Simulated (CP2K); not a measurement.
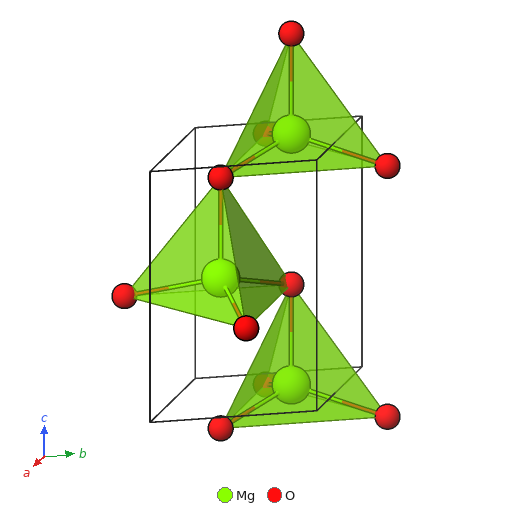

System: MgO, space group P6_3mc (No. 186). The picture shows the conventional cell.

The given structure:
```
Mg O
1.0
     3.30779    0.00000    0.00000
    -1.65389    2.86463    0.00000
     0.00000    0.00000    4.98288
Mg O
2 2
Direct
  0.66667 0.33333 0.50216
  0.33333 0.66667 0.00216
  0.66667 0.33333 0.90244
  0.33333 0.66667 0.40244
```

Method: DFT in Gaussian orbitals with a plane-wave density, no spin polarisation; energies at scaled volumes of the given cell, shape and fractions fixed, counted from the fit's minimum, third-order Birch-Murnaghan fit (CP2K 2026.2). Level: PBE.

- k mesh: 9×9×6
- occupations: Fermi–Dirac
- smearing width: 0.05 eV
- potentials: GTH PBE with UZH TZVP basis
- density cutoff: 19050 eV
- program settings: ngrids 4, basis sets Mg TZVP-MOLOPT-PBE-GTH-q10, basis sets O TZVP-MOLOPT-PBE-GTH-q6, cutoff ry 1400 Ry, rel cutoff ry 60 Ry

Predict the energy against volume. The volume takes the values 11.10, 11.33, 11.57, 11.80, 12.04, 12.28, 12.51 Å³/atom.

A third-order Birch–Murnaghan fit gives V0 = 12.47 Å³/atom, B0 = 109 GPa and B′ = 4.0. The energy falls from 62.25 meV/atom at volume 11.10 Å³/atom to 0.05 meV/atom at 12.51 Å³/atom.

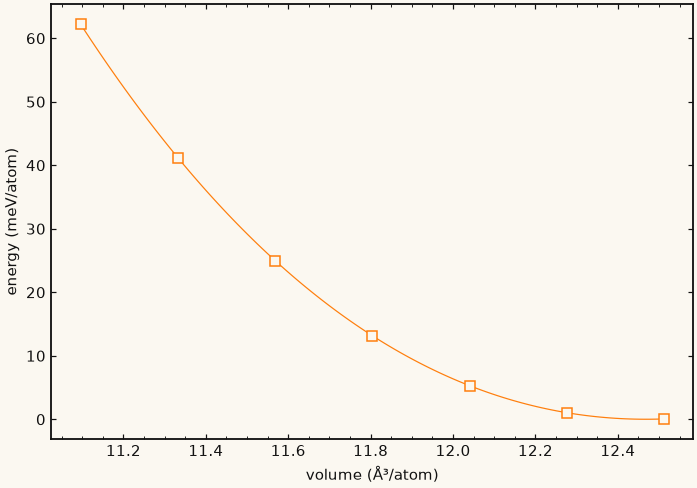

Caveats: the fit and the printed pressures may not fully agree, or the minimum may lie near the end of the range; the atomic fractions, and in a volume scan the shape, are frozen while scaling, which makes layered, chain and framework solids too stiff.

Cost: the PBE equation of state behind this (4 atoms in its input) took 13 min of wall time on one thread of Intel Xeon at 2.7 GHz. The host was shared with other jobs.
